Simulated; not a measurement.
# TiZn3 (Pm-3m): notebook, part 2 of 2

The steps go on from the part before.

## (3) Relaxation of cell and atoms, BLYP

Input file input.yaml:

```yaml
crystal:
  lattice:
    - [3.88083322, 0.0, 0.0]
    - [0.0, 3.88083322, 0.0]
    - [0.0, 0.0, 3.88083322]
  atoms:
    - { symbol: Zn, position: [0.5, 0.0, 0.5] }
    - { symbol: Zn, position: [0.5, 0.5, 0.0] }
    - { symbol: Zn, position: [0.0, 0.5, 0.5] }
    - { symbol: Ti, position: [0.0, 0.0, 0.0] }
hamiltonian:
  xc: blyp
  pseudopotentials: { kind: paw }
kpoints:
  mp_grid: { grid: [7, 7, 7] }
scf:
  occupations: { method: fermi_dirac, width: 0.05 }
output:
  forces: true
  stress: true
  eigenvalues: true
  write_density: true
  write_potential: true
  elf: true
  volumetric_format: npy
relax:
  f_tol: 0.01
  max_steps: 40
  cell: { stress_tol: 0.05 }
```

Potentials or basis: built-in PAW.

Command:

```bash
> dft run input.yaml --threads 2 --pin off --max-ram 5632MiB --backend cpu --events-out ev --progress --plain --runs-dir out
```

Output:

```text
Warning: RAYON_NUM_THREADS=2 ignored (pool sized by the plan → 2); use --threads N
Engine: dft, aarch64-unknown-linux-gnu
Pseudopotentials: kind: paw
Pseudopotential: Zn, paw, valence charge 12, recommended cutoff 420 eV (normal), Zn.paw
Pseudopotential: Ti, paw, valence charge 12, recommended cutoff 420 eV (normal), Ti.paw
Functional definition: BLYP
  parameter beta = 0.0042
  parameter a = 0.04918
  parameter b = 0.132
  parameter c = 0.2533
  parameter d = 0.349
  exchange = b88_x(beta = beta)
  correlation = lyp_c(a = a, b = b, c = c, d = d)
Crystal: 4 atoms, lattice volume = 58.449 Å³
Basis set: ecut = 420 eV, 1189 PW (Γ), exchange–correlation on 54×54×54 points (8 copies of the dense FFT grid, shifted against one another)
Bands: 29, of which v1, the nominal top of the filled ones, is band 24 counted from 1 (23 counted from 0)
Symmetry: 48 space group operations
Space group: Pm-3m (ITA 221), of the structure as read, at distance tolerance 3.9e-5 Å
[... 127 lines left out ...]
  E_closure    = 0.000000  (closes the sum)
  Σ components = -12491.902754   (vs F -12491.902754, Δ=0.00e0)
--- Forces (eV/Å), atoms counted from 1 ---
  atom   1  Zn     0.00000000     0.00000000    -0.00000000
  atom   2  Zn     0.00000000    -0.00000000    -0.00000000
  atom   3  Zn    -0.00000000    -0.00000000     0.00000000
  atom   4  Ti    -0.00000000    -0.00000000    -0.00000000
  max |Σ_I F_I| component: 4.81e-29 eV/Å
--- Stress (GPa, compression-positive) ---
        0.000655      -0.000000       0.000000
       -0.000000       0.000655       0.000000
        0.000000       0.000000       0.000655
  P = ⅓ Tr σ = 0.0007 GPa (0.007 kbar)
--- Band table (eV; the first three rows and the last of 20) ---
  k-point 0: bands = ["-45.2597", "-21.6022", "-21.6022", "-21.6022", "2.6184", "3.8813", "3.9955", "3.9955", "3.9955", "4.0690", "4.0690", "4.6010", "4.6010", "4.6010", "4.8242", "4.8242", "5.0101", "5.0699", "5.0699", "5.0699", "10.7154", "10.7154", "11.8327", "11.8327", "11.8327", "12.8508", "12.8508", "12.8508", "16.2073"]
  k-point 1: bands = ["-45.2596", "-21.6051", "-21.6020", "-21.6020", "2.8173", "3.9248", "4.0142", "4.0326", "4.0326", "4.0924", "4.1206", "4.5840", "4.6058", "4.6058", "4.7966", "4.8255", "4.9839", "5.0028", "5.0028", "5.0699", "9.5762", "10.7848", "11.6409", "11.6409", "12.2067", "12.8494", "13.2173", "13.2173", "15.8661"]
  k-point 2: bands = ["-45.2593", "-21.6116", "-21.6018", "-21.6018", "3.3710", "4.0393", "4.0609", "4.1401", "4.1401", "4.1675", "4.2538", "4.5411", "4.6083", "4.6083", "4.7357", "4.8237", "4.8388", "4.8388", "4.9138", "5.0701", "7.7794", "10.9719", "11.3498", "11.3498", "12.6139", "12.8465", "14.0599", "14.0599", "15.0951"]
  k-point 19: bands = ["-45.2580", "-21.6131", "-21.6129", "-21.6129", "3.9440", "3.9860", "3.9860", "4.0226", "4.3914", "4.3914", "4.4245", "4.5757", "4.6220", "4.6220", "4.6982", "4.6982", "4.9635", "4.9635", "5.0133", "7.8193", "8.9343", "8.9343", "9.8407", "10.4656", "10.4656", "10.8431", "13.2648", "13.2648", "14.9845"]
--- Relaxed structure (5 steps of the walk, 5 accepted, 2 SCFs on fresh bases) ---
  F+E_penalty+E_count = -12491.90275398 eV   max|allowed force component| = 1.742e-29 eV/Å   (the final SCF, on the basis selected at the relaxed cell)
  cell:  # Å, volume = 63.6438 Å³
    - [3.992565864370962, -1.0030885127016858e-34, 1.2819471192327537e-33]
    - [-1.0030885127016858e-34, 3.992565864370962, -1.2037062152420224e-34]
    - [1.2819471192327537e-33, -1.2037062152420224e-34, 3.992565864370962]
  atoms:
    - { symbol: Zn, position: [0.49999999999999994, 1.7576127340952965e-35, 0.49999999999999994] }
    - { symbol: Zn, position: [0.49999999999999994, 0.49999999999999994, -3.101669530755796e-36] }
    - { symbol: Zn, position: [-1.0080425974977467e-35, 0.49999999999999994, 0.49999999999999994] }
    - { symbol: Ti, position: [1.2923623045072516e-36, 3.618614452548472e-36, -1.1749662255812016e-49] }
```

rho_z.tsv:

```text
# z_ang	rho[e/angstrom^3]
# format = dft-planar-average/11
# lattice	3.992565864	-0.000000000	0.000000000
# lattice	-0.000000000	3.992565864	-0.000000000
# lattice	0.000000000	-0.000000000	3.992565864
# sites	4
# site	30	1.996282932	-0.000000000	1.996282932
# site	30	1.996282932	1.996282932	0.000000000
# site	30	0.000000000	1.996282932	1.996282932
# site	22	0.000000000	0.000000000	-0.000000000
0.000000	1.716851e0
0.147873	1.501338e0
0.295746	1.054370e0
0.443618	6.627908e-1
0.591491	4.110629e-1
0.739364	2.763215e-1
[... 19 lines left out ...]
3.696820	1.054370e0
3.844693	1.501338e0
```

Wall time 8.4 s (2 threads of Arm Neoverse V2, shared host); peak memory 0.37 GiB.

Results:

```yaml
Free_energy: -12491.9028 eV
Relaxed_volume: 15.91 Å³/atom
Relaxed_cell: a = 3.993 Å, b = 3.993 Å, c = 3.993 Å, α = 90.00°, β = 90.00°, γ = 90.00°
Space_group_after_relaxing_to_0.05_Å: Pm-3m (No. 221)
Energy_gained_by_relaxing: 32.5 meV/atom
Ionic_steps: 7
Pressure_after_relaxing: 0.0 GPa
Band_gap_on_the_k_mesh: none (metal or under the smearing width)
```

The path:
| step | energy change (eV) | largest force (eV/Å) | volume (Å³) |
| --- | --- | --- | --- |
| 1 | 0.0000 | 0.0000 | 58.45 |
| 2 | -0.1266 | 0.0000 | 63.25 |
| 3 | -0.1270 | 0.0000 | 63.55 |
| 4 | -0.1270 | 0.0000 | 63.60 |
| 5 | -0.1300 | 0.0000 | 63.60 |
| 6 | -0.1300 | 0.0000 | 63.64 |
| 7 | -0.1300 | 0.0000 | 63.64 |

Final structure:
```cif
data_structure
_symmetry_space_group_name_H-M 'P 1'
_symmetry_Int_Tables_number 1
_cell_length_a 3.9926
_cell_length_b 3.9926
_cell_length_c 3.9926
_cell_angle_alpha 90.000
_cell_angle_beta 90.000
_cell_angle_gamma 90.000
_cell_volume 63.64
loop_
_atom_site_label
_atom_site_type_symbol
_atom_site_fract_x
_atom_site_fract_y
_atom_site_fract_z
_atom_site_occupancy
Zn1 Zn 0.50000 0.00000 0.50000 1
Zn2 Zn 0.50000 0.50000 0.00000 1
Zn3 Zn 0.00000 0.50000 0.50000 1
Ti1 Ti 0.00000 0.00000 0.00000 1
```

Levels at points of the mesh, in eV from the Fermi level:
```tsv
k point	band 22	band 23	band 24	band 25	band 26	band 27
(0.00, 0.00, 0.00)	-0.82	0.30	0.30	0.30	1.32	1.32
```

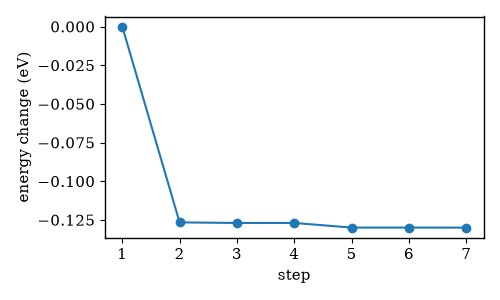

Energy along the run.

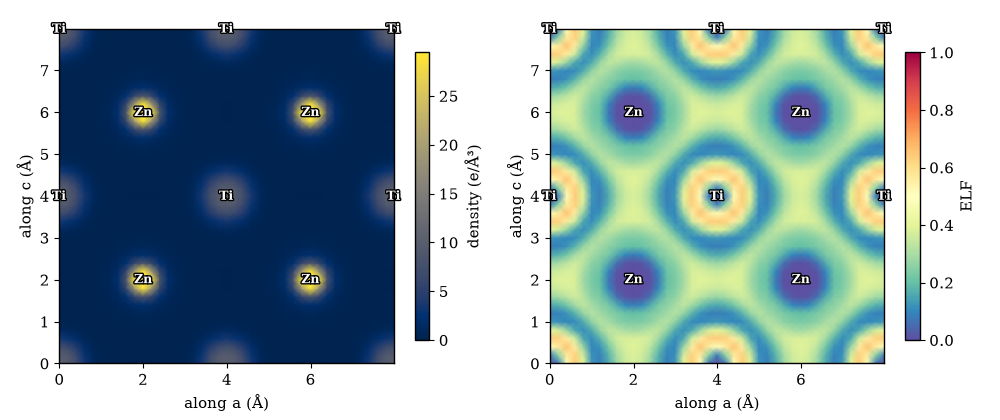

Density (left) and ELF (right) in the ac plane at y = 0.000 (fractional), which holds Zn and Ti. Only atoms in the plane are labelled; the density scale stops at 29.45 e/Å³. Both are smooth PAW fields of the valence electrons: close to the nuclei they are not physical.

Caveat: the plane-wave basis is chosen anew once the cell has moved, so the energies of steps on either side of that aren't comparable; the PAW data sets come from PBE, with cores solved anew for the run's functional, which leaves a small shift of forces and pressure.

## (4) Relaxation of cell and atoms, r2SCAN

input.yaml, as its differences from that of step 3:

```diff
@@ -11,3 +11,3 @@
 hamiltonian:
-  xc: blyp
+  xc: r2scan
   pseudopotentials: { kind: paw }
```

Command:

```bash
> dft run input.yaml --threads 2 --pin off --max-ram 5632MiB --backend cpu --events-out ev --progress --plain --runs-dir out
```

Wall time 8.8 s (2 threads of Arm Neoverse V2, shared host); peak memory 0.49 GiB.

The run converged. Its results:

| Quantity | Value |
| --- | --- |
| Free energy | -12482.2804 eV |
| Relaxed volume | 14.58 Å³/atom |
| Relaxed cell | a = 3.878 Å, b = 3.878 Å, c = 3.878 Å, α = 90.00°, β = 90.00°, γ = 90.00° |
| Space group after relaxing (to 0.05 Å) | Pm-3m (No. 221) |
| Energy gained by relaxing | 0.0 meV/atom |
| Ionic steps | 3 |
| Pressure after relaxing | 0.0 GPa |
| Band gap on the k mesh | none (metal or under the smearing width) |

Final structure:
```xyz
4
Lattice="3.8783 0.0000 0.0000 0.0000 3.8783 0.0000 0.0000 0.0000 3.8783" Properties=species:S:1:pos:R:3 pbc="T T T"
Zn    1.9392    0.0000    1.9392
Zn    1.9392    1.9392    0.0000
Zn    0.0000    1.9392    1.9392
Ti    0.0000    0.0000    0.0000
```

Levels at points of the mesh, in eV from the Fermi level:
```tsv
k point	band 22	band 23	band 24	band 25	band 26	band 27
(0.00, 0.00, 0.00)	-0.71	0.15	0.15	0.15	1.66	1.66
```

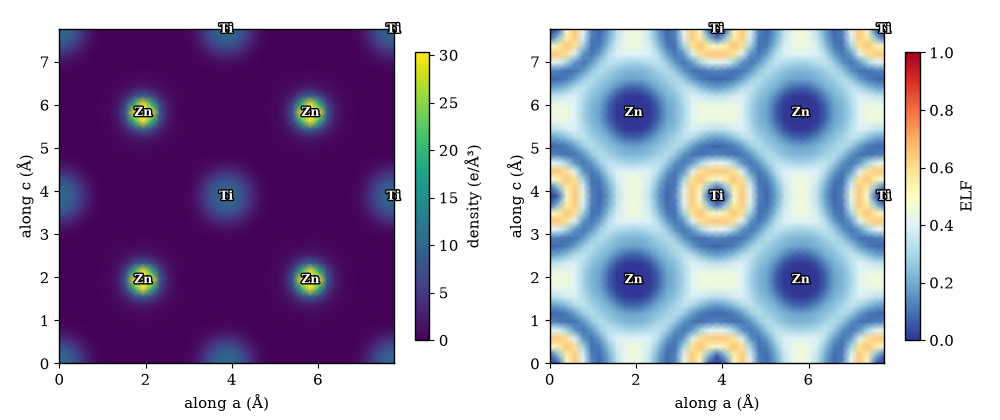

Density (left) and ELF (right) in the ac plane at y = 0.000 (fractional), which holds Zn and Ti. Only atoms in the plane are labelled; the density scale stops at 30.27 e/Å³. Both are smooth PAW fields of the valence electrons: close to the nuclei they are not physical.

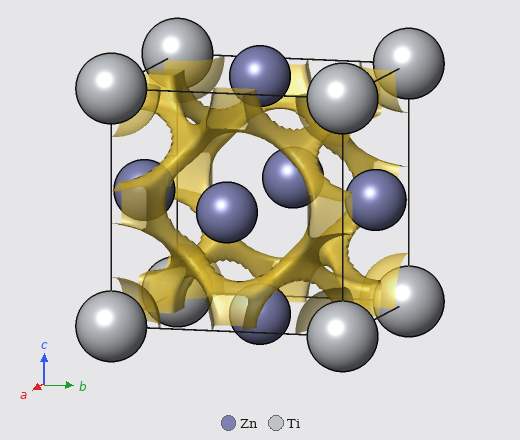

Surface of ELF = 0.40, just under the lower of the main maxima, in one cell; it is cut at the cell's faces.

ELF peaks at 0.46 between the atoms, 1.8 Å from Zn.

Caveat: the plane-wave basis is chosen anew once the cell has moved, so the energies of steps on either side of that aren't comparable; the PAW data sets come from PBE, with cores solved anew for the run's functional, which leaves a small shift of forces and pressure.

## (5) Summary

| level | cutoff (eV) | gap on the mesh (eV) | pressure (GPa) | relaxed volume (Å³/atom) |
| --- | --- | --- | --- | --- |
| revPBE | 420 | none | 0.0 | 15.46 |
| BLYP | 420 | none | 0.0 | 15.91 |
| r2SCAN | 500 | none | 0.0 | 14.58 |

Alike in all rows: task relaxation of cell and atoms; potentials or basis built-in PAW; no spin polarisation; cell relaxed; k mesh 7 × 7 × 7; smearing fermi-dirac 0.05 eV.

Caveats: the plane-wave basis is chosen anew once the cell has moved, so the energies of steps on either side of that aren't comparable; the PAW data sets come from PBE, with cores solved anew for the run's functional, which leaves a small shift of forces and pressure.

Absolute energies hang on the potentials; compare differences alone.
